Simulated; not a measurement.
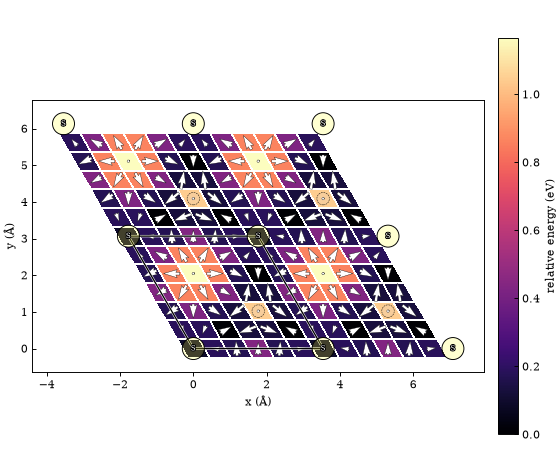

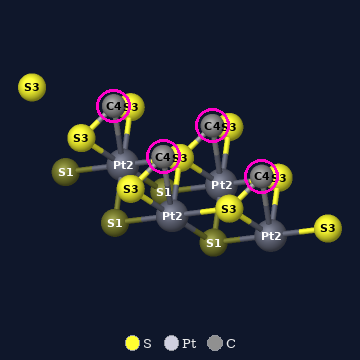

Energy landscape of C on a two-dimensional sheet of PtS₂ (1T type) (3 atoms of substrate and one adsorbate in a 1 × 1 cell). C is moved over the surface cell; relaxed at each place: the height of the adsorbate's atoms; substrate rigid; the origin of the map has the adsorbate above S3. Places are given modulo a cell vector. The map is drawn in real space over the plane of the surface. Grid: 6 × 6 points; 10 points were computed and 26 follow by symmetry. Energies are in eV, from the lowest grid point. Energies and slopes of some neighbouring points disagree (a jump in structure or state, or too coarse a mesh). The magnetic moment jumps between some neighbouring points. With one adsorbate in each 1 × 1 cell, its nearest image is 3.5 Å away, so neighbouring adsorbates interact. Level of theory: DFT PBE+D3(BJ), scalar-relativistic, plane waves, PAW. Settings: cutoff 420 eV, k-mesh 9×9×1, gaussian smearing 0.05 eV, spin-polarised.

Drawn: one coloured cell a grid point, arrows along the force (downhill), their lengths compressed, labelled circles for the atoms of the top layer and small ones for the second layer, the outline of one cell of the 2 × 2 shown. The second picture is the structure at the lowest point; rings mark the moved atoms.

Q: Describe this landscape.

A: The lowest grid point is at (2/6, 1/6) of the cell vectors [nearest 1 S at 1.60 Å]. The same energy is found at (5/6, 1/6) of the cell vectors [nearest 1 S at 1.60 Å]; (5/6, 4/6) of the cell vectors [nearest 1 S at 1.60 Å]. The highest grid point, a threefold hollow over a third-layer S atom, (2/6, 4/6) of the cell vectors, lies 1.17 eV above the lowest. At the lowest point the adsorbate has 1 S at 1.60 Å as nearest neighbours, at the highest 3 S at 2.16 Å. Its relaxed height above the top atom is 1.23 Å at the lowest and 0.70 Å at the highest point.

The values on the grid:

| second ↓, first → | 0/6 | 1/6 | 2/6 | 3/6 | 4/6 | 5/6 |
| --- | --- | --- | --- | --- | --- | --- |
| 5/6 | 0.18 | 0.43 | 0.86 | 0.86 | 0.43 | 0.18 |
| 4/6 | 0.17 | 0.86 | 1.17 | 0.86 | 0.17 | 0.00 |
| 3/6 | 0.44 | 0.86 | 0.86 | 0.44 | 0.13 | 0.13 |
| 2/6 | 0.17 | 0.43 | 0.17 | 0.13 | 1.04 | 0.13 |
| 1/6 | 0.18 | 0.18 | 0.00 | 0.13 | 0.13 | 0.00 |
| 0/6 | 0.09 | 0.18 | 0.17 | 0.44 | 0.17 | 0.18 |

Time for the 10 points that were run: 21 min on 1 thread of Intel(R) Xeon(R) Platinum 8488C (Sapphire Rapids) (shared host).

PAW datasets: the set soft_1.
